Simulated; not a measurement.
# NbN: single-point calculation

NbN (P6₃/mmc, 4 atoms in the cell), computed with DFT PBEsol, scalar-relativistic, plane waves, PAW, no spin polarisation.

The structure derives from an entry of the Crystallography Open Database. Figures and captions count atoms from 1; the log counts them from 0 in places.

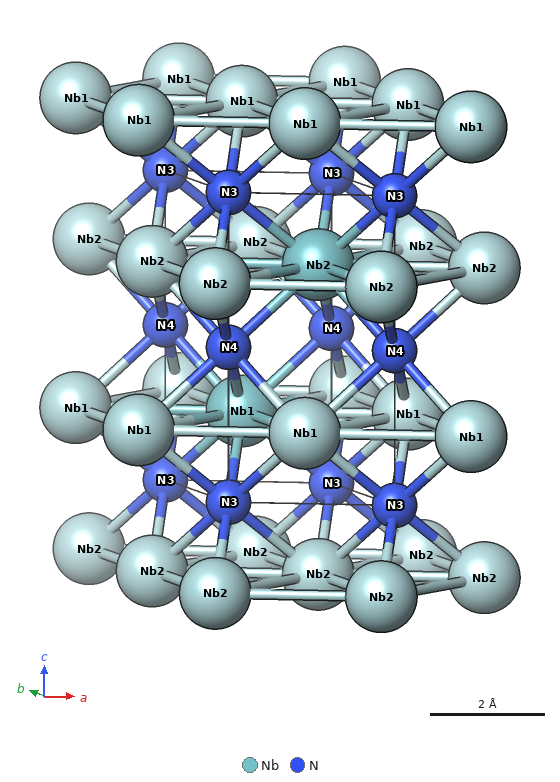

Fig. 1: The structure as given in the input (ball-and-stick view of the cell of the calculation, seen slightly off an axis; neighbours outside the cell are drawn fainter; atoms are numbered from 1 in the order of the input). Near neighbours in the crystal (not all of them lie inside the picture): Nb has 6 N at 2.20 Å and 6 Nb at 2.97 Å; N has 6 Nb at 2.20 Å.

### Summary

```csv
quantity,value
outcome,converged
space group (tolerance 0.01 Å),P6₃/mmc (194)
electrons treated,36
free energy,−9753.1154 eV
Fermi energy,20.197 eV
gap on the k-point mesh,none (metallic)
pressure,−3.72 GPa
largest force (length of the vector),under 0.001 eV/Å
hardware,"1 thread of an x86-64 CPU, shared host"
wall time,7.3 s
peak memory,0.49 GiB
```

### The input
```yaml
crystal:
  lattice:
    - [2.9670011375, 0.0, 0.0]
    - [-1.4835005688, 2.5694983581, 0.0]
    - [0.0, 0.0, 5.538]
  atoms:
    - { symbol: Nb, position: [0.3333333333, 0.6666666667, 0.25] }
    - { symbol: Nb, position: [0.6666666667, 0.3333333333, 0.75] }
    - { symbol: "N", position: [0.0, 0.0, 0.0] }
    - { symbol: "N", position: [0.0, 0.0, 0.5] }
basis:
  ecutwfc: 420
kpoints:
  mp_grid: { grid: [18, 18, 10] }
hamiltonian:
  xc: pbesol
scf:
  occupations: { method: gaussian, width: 0.15 }
output:
  forces: true
  stress: true
  eigenvalues: true
```

Run as:
```bash
dft run input.yaml --threads 1 --pin off --max-ram 1228MiB --backend cpu --events-out ev --progress --plain --runs-dir out
```

### Log
```
Engine: dft, x86_64-unknown-linux-gnu
Pseudopotentials: kind: paw
Pseudopotential: Nb, paw, valence charge 13, recommended cutoff 420 eV (normal), Nb.paw
Pseudopotential: N, paw, valence charge 5, recommended cutoff 420 eV (normal), N.paw
Functional definition: PBEsol
  exchange = pbesol_x
  correlation = pbesol_c
Crystal: 4 atoms, lattice volume = 42.220 Å³
Basis set: ecut = 420 eV, 823 PW (Γ), exchange–correlation on 40×40×80 points (8 copies of the dense FFT grid, shifted against one another)
Bands: 22, of which v1, the nominal top of the filled ones, is band 18 counted from 1 (17 counted from 0)
Symmetry: 24 space group operations
Space group: P63/mmc (ITA 194), of the structure as read, at distance tolerance 3.5e-5 Å
k-points: 222 of 3240
Non-local potential: Nb, projectors of the file, l = 0: 3, l = 1: 2, l = 2: 2, l = 3: 1
Non-local potential: N, projectors of the file, l = 0: 2, l = 1: 2, l = 2: 1
PAW form: soft (Blöchl's): semilocal exchange-correlation on the pseudo side does not see the compensation charge
PAW frozen core: Nb, regenerated for the run's functional, and the local potential with it (the file was generated under x = pbe(κ = 0.804, μ = 0.2195149727645171), c = pbe(β = 0.06672455060314922))
PAW frozen core: N, regenerated for the run's functional, and the local potential with it (the file was generated under x = pbe(κ = 0.804, μ = 0.2195149727645171), c = pbe(β = 0.06672455060314922))
PAW one-centre angular grid: Nb, 590 points (default); XC on 64 Gauss nodes
PAW one-centre angular grid: N, 110 points (default); XC on 64 Gauss nodes
Initial density: superposition of atomic densities (neutral atoms: chi_scale 0, normalization atom), corrected by the library's trained network
Initial wavefunctions: pseudopotential atomic-orbital guess
Functional: x = pbesol(κ = 0.804, μ = 0.12345679012345678), c = pbesol(β = 0.046)
SCF iter   1: F=—  HF=-9753.137484 eV  |F-HF|=—  |Δ(HF+E_count)|=         —  Δρ=1.70e-2  dr2=1.02e-1  ethr=1.77e-3  ⟨swp⟩=5.0  Hψ=21060  notcnv=0
preconditioner: auto → Kerker (q_TF=auto, 2.657 Å⁻¹)  [metal: Δε(μ)=0.019 eV  Ē_g=9.053 eV  σ=0.150 eV  W_gap=0.07  n_scr=10 (ndim 8)  ℏωp=25.6 eV  f_vac=0.000  D(μ)=0.75/eV (n_scr^D=2)]
SCF iter   2: F=—  HF=-9753.117106 eV  |F-HF|=—  |Δ(HF+E_count)|=   2.04e-2  Δρ=6.77e-3  dr2=9.62e-3  ethr=2.82e-4  ⟨swp⟩=1.4  Hψ=7063  notcnv=0
SCF iter   3: F=—  HF=-9753.115985 eV  |F-HF|=—  |Δ(HF+E_count)|=   1.12e-3  Δρ=3.29e-3  dr2=2.83e-3  ethr=2.67e-5  ⟨swp⟩=1.0  Hψ=4884  notcnv=0
SCF iter   4: F=—  HF=-9753.115364 eV  |F-HF|=—  |Δ(HF+E_count)|=   6.21e-4  Δρ=4.14e-4  dr2=5.64e-5  ethr=7.85e-6  ⟨swp⟩=2.7  Hψ=7706  notcnv=0
SCF iter   5: F=—  HF=-9753.115368 eV  |F-HF|=—  |Δ(HF+E_count)|=   3.81e-6  Δρ=7.32e-5  dr2=1.71e-6  ethr=1.57e-7  ⟨swp⟩=2.1  Hψ=6828  notcnv=0
SCF iter   6: F=-9753.115368 eV  HF=-9753.115368 eV  |F-HF|=4.94e-8  |Δ(HF+E_count)|=   6.09e-8  Δρ=1.41e-5  dr2=7.78e-8  ethr=2.78e-10  ⟨swp⟩=3.3  Hψ=21639  notcnv=0
SCF 1 converged in 6 iterations: F = -9753.115368 eV  dr2 = 7.78e-8
  greatest PAW one-centre occupation: 0.998 electrons in one spin orbital (limit 2), on the Nb atom at site 1 (counted from 0), in its partial waves of l = 0
```

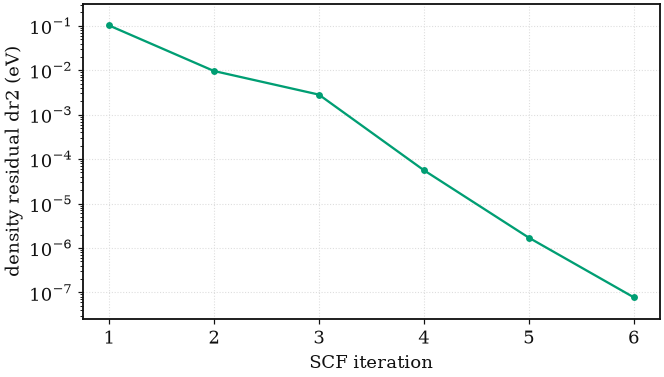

Fig. 2: Convergence of the self-consistent field: density residual dr2 against the SCF iteration. The residual falls at every step.

```
SCF converged after 6 iterations
Free energy (F): -9753.115368 eV
Harris-Foulkes:  -9753.115368 eV  (|F-HF|=4.94e-8)
Internal energy: -9753.106944 eV  (E = F + TS)
E sigma→0 (E₀):  -9753.111156 eV
Entropy (-TS):   -0.008424 eV (-2.106 meV/atom)
Fermi energy:    20.197046 eV
--- Per-component energies (eV) ---
  E_band       = -21.847286
  E_kinetic    = 1055.975192
  E_local      = -1440.371943  (includes V_loc(G=0)·N_el)
  E_nonlocal   = 330.163421
  E_hartree    = 433.844668
  E_xc         = -471.259004
  E_vxc        = -581.455053  (∫ρ·V_xc dr)
  E_paw        = -6279.083951  (= ΣΔE_a)
  E_vpaw       = -253.848186  (= ΣTr[D̂ρ^β])
  E_aug_tail   = 0.000197  (compensation charges beyond the density's cutoff)
  E_ewald      = -3382.809140
  E_core_change = 0.433616  (= ΣΔE_core)
  E_smearing   = -0.008424  (= −TS)
  E_closure    = 0.000000  (closes the sum)
  Σ components = -9753.115368   (vs F -9753.115368, Δ=0.00e0)
--- Forces (eV/Å), atoms counted from 1 ---
  atom   1  Nb     0.00000000     0.00000000    -0.00000000
  atom   2  Nb    -0.00000000    -0.00000000     0.00000000
  atom   3  N     -0.00000000     0.00000000     0.00000000
  atom   4  N      0.00000000    -0.00000000     0.00000000
  max |Σ_I F_I| component: 2.78e-17 eV/Å
--- Stress (GPa, compression-positive) ---
       -3.326113       0.000000       0.000000
        0.000000      -3.326113       0.000000
        0.000000       0.000000      -4.516855
  P = ⅓ Tr σ = -3.7230 GPa (-37.230 kbar)
--- Band table (eV; the first three rows and the last of 222) ---
  k-point 0: bands = ["-35.7430", "-35.6608", "-12.5156", "-11.6722", "-11.2961", "-11.2961", "-11.2578", "-11.2578", "2.7844", "5.3538", "11.3186", "14.9559", "14.9559", "16.0697", "16.0697", "17.2595", "17.4248", "19.0999", "19.0999", "20.4757", "20.4757", "20.8362"]
  k-point 1: bands = ["-35.7410", "-35.6629", "-12.4964", "-11.6945", "-11.2952", "-11.2952", "-11.2587", "-11.2587", "2.8370", "5.2703", "11.4292", "14.9658", "14.9658", "16.0069", "16.0069", "16.5812", "18.0526", "19.2158", "19.2158", "20.5341", "20.5341", "20.8207"]
  k-point 2: bands = ["-35.7352", "-35.6688", "-12.4403", "-11.7587", "-11.2925", "-11.2925", "-11.2615", "-11.2615", "2.9912", "5.0393", "11.7436", "14.9978", "14.9978", "15.7984", "15.8474", "15.8474", "18.6908", "19.5283", "19.5283", "20.6940", "20.6940", "20.7669"]
  k-point 221: bands = ["-35.5316", "-35.5316", "-12.1215", "-12.1215", "-12.1006", "-12.1006", "-11.6909", "-11.6909", "4.6686", "4.6686", "12.2057", "12.2057", "14.0734", "14.0734", "15.2123", "15.2123", "19.5378", "19.5378", "21.9134", "21.9134", "23.6166", "23.6166"]
```
